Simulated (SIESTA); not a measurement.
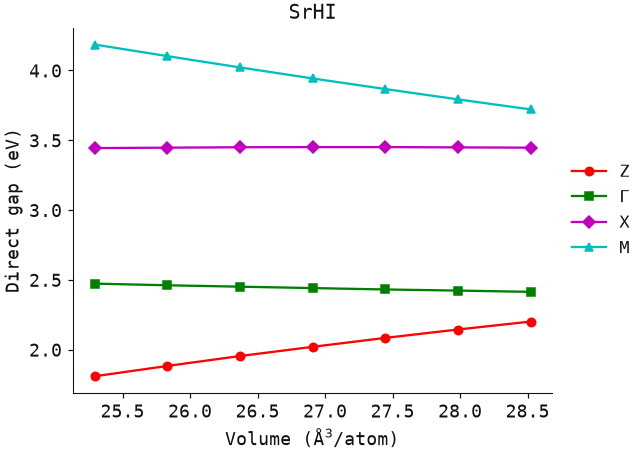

Direct gap at each named k point.

System: SrHI, space group P4/nmm, 6 atoms in the cell. The cell is scaled at fixed shape and fractional positions. At 26.91 Å³/atom, a = 4.371 Å, c = 8.450 Å (tetragonal axes). Method: LDA, PseudoDojo 0.4 standard (LDA files), no spin polarisation, no spin-orbit coupling, 4×4×2 k mesh, Fermi-Dirac smearing of 0.05 eV (SIESTA 5.4.2).

**How does each gap move from 25.29 Å³/atom to 28.52 Å³/atom?**

Z rises by 0.39 eV, Γ falls by 0.06 eV, X stays within 0.01 eV and M falls by 0.47 eV.

**What are the deformation potentials dE/d ln V?**

Straight lines against ln V have slopes of +3.3 eV at Z, −0.5 eV at Γ, 0.0 eV at X and −3.9 eV at M.

The values:
| volume | Z (eV) | Γ (eV) | X (eV) | M (eV) |
| --- | --- | --- | --- | --- |
| 25.29 Å³/atom | 1.81 | 2.47 | 3.44 | 4.19 |
| 25.83 Å³/atom | 1.88 | 2.46 | 3.45 | 4.10 |
| 26.37 Å³/atom | 1.95 | 2.45 | 3.45 | 4.02 |
| 26.91 Å³/atom | 2.02 | 2.44 | 3.45 | 3.94 |
| 27.45 Å³/atom | 2.08 | 2.43 | 3.45 | 3.87 |
| 27.98 Å³/atom | 2.14 | 2.42 | 3.45 | 3.79 |
| 28.52 Å³/atom | 2.20 | 2.41 | 3.45 | 3.72 |

The basis of atomic orbitals isn't converged, which shifts gaps and empty levels. Spin-orbit coupling is left out, which matters for I. LDA, GGA and most meta-GGA functionals understate gaps.

Time and hardware: 7 timed runs behind this (LDA single point; inputs of 6 atoms) needed 35 to 44 s of wall time each (median 40 s), on one thread of Arm Neoverse V1. Launch command of the longest: `siesta < SrHI.fdf > SrHI.out 2>&1`. The hosts were shared, so the times are rough.
